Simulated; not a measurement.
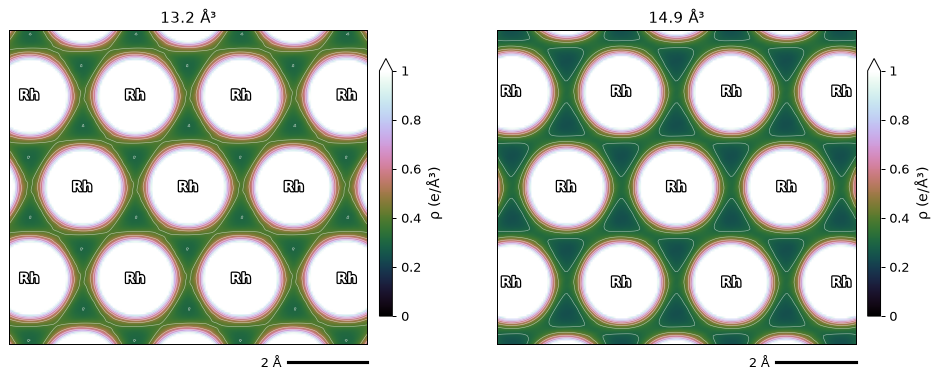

Rh. The valence charge density (pseudo) of cells scaled evenly to different volumes (given per atom above each panel), on the (100) plane of each (indices in the axes of the cell below), at one length scale and on one colour scale.

Computed without spin polarisation.

Computed with an electronic-structure code, DFT PBE, scalar-relativistic, plane waves, PAW.

In a PAW calculation such maps are meaningful between the atoms, not at the nuclei.

The largest cell:

```
Rh
1.0
     0.00000    1.95255    1.95255
     1.95255    0.00000    1.95255
     1.95255    1.95255    0.00000
Rh
1
Direct
  0.00000 0.00000 0.00000
```

| volume (Å³/atom) | Rh–Rh contact in the plane (Å) | ρ at its midpoint (e/Å³) | pressure (GPa) | 
| --- | --- | --- | --- |
| 13.20 | 2.653 | 0.396 | 18.7 | 
| 13.62 | 2.681 | ? | ? | 
| 14.89 | 2.761 | 0.327 | −12.9 | 

**What values belong in the row with question marks?**

Over the known rows ln ρ falls by 1.77 per Å of Rh–Rh distance (the line through the two), which gives 0.377 e/Å³ at 2.681 Å; the calculation gives 0.377 e/Å³. For the pressure, a straight line in volume between the neighbouring rows gives 10.8 GPa; the calculation gives 8.5, lower because pressure rises ever faster on compression.

Time and hardware: 3 timed runs behind this (PBE single point) took 3.1 to 4.2 s of wall time each, on one thread of Intel Xeon Platinum 8259CL (Skylake/Cascade Lake). Launch command: `dft run input.yaml --threads 1 --pin off --max-ram 2560MiB --backend cpu --events-out ev --progress --plain --runs-dir out`. The hosts were shared, so the times are rough. The program was a development build.
